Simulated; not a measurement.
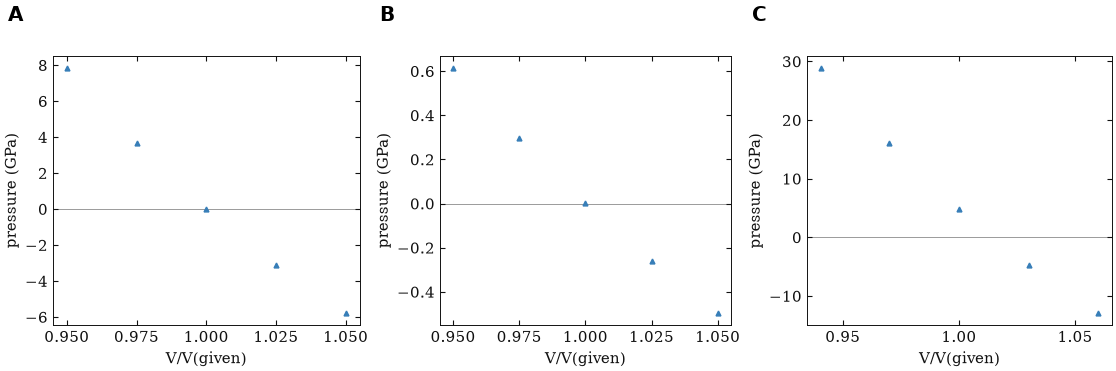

Each panel shows the pressure against V/V(given) for one of these solids: Ca, Pm-3m (No. 221), 43.6 Å³/atom; SbRu, Fm-3m (No. 225), 19.6 Å³/atom; TaC, Fm-3m (No. 225), 11.0 Å³/atom.

Method: periodic Kohn-Sham DFT of a crystal at fixed atoms, scaled to the stated factor times the given cell; pressure positive in compression. Level: PBE.

> Which panel belongs to which solid?

A is SbRu (pressure from −5.8 GPa to 7.8 GPa); B is Ca (pressure from −0.497 GPa to 0.615 GPa); C is TaC (pressure from −12.9 GPa to 28.8 GPa).

For SbRu, limits of the calculation: no spin-orbit coupling on heavy atoms.

For TaC, limits of the calculation: no spin-orbit coupling on heavy atoms.

Time and hardware: 15 timed runs behind this needed 3.5 to 27 s of wall time each (median 4.8 s), on one thread of various AMD EPYC and Arm Neoverse processors. The hosts were shared, so the times are rough. The program was a development build.
